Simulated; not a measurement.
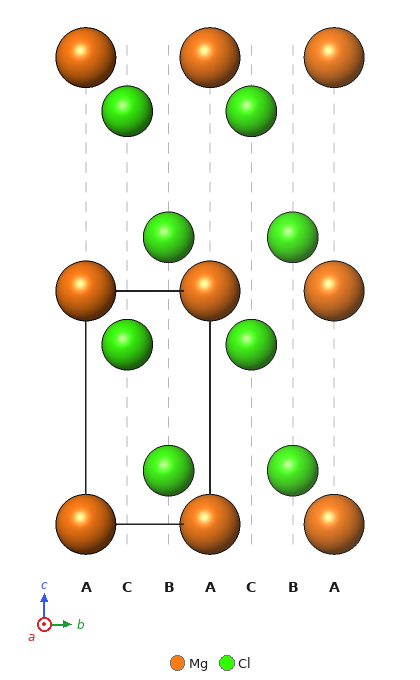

The picture looks along a close-packed row of the hexagonal mesh; c points upwards. The dashed lines mark the three columns A (0, 0), B (1/3, 2/3) and C (2/3, 1/3). The sequence starts with the first layer at or above the cell's origin.

MgCl2. Coordinates: a calculation's input that goes back to an entry of the Crystallography Open Database (an earlier step may have relaxed or displaced it).

### Read off the stacking sequence over one period.

Mg(A) – Cl(B) – Cl(C) (three layers in 5.93 Å).

### How are the Cl layers alone stacked?

Cl layers alone: BC, the hexagonal close-packed type.

### Which positions between or in the Cl layers do the other atoms fill?

Mg: one octahedral site in each hexagonal cell. One of the two gaps between Cl layers is empty, 3.20 Å wide.

### What short polytype symbol fits?

Polytype symbol 1T, the symbol of a layered MX2 polytype (number of slabs in the repeat and lattice).

Heights of the layers:

| layer | atoms (column) | height (Å) | to next (Å) |
| --- | --- | --- | --- |
| 1 | Mg(A) | 0.00 | 1.36 |
| 2 | Cl(B) | 1.36 | 3.20 |
| 3 | Cl(C) | 4.56 | 1.36 |

Cost: the PBE+D3(BJ) single point behind this (3 atoms in its input) took 1.9 s on one thread (processor not recorded). The program was a development build.
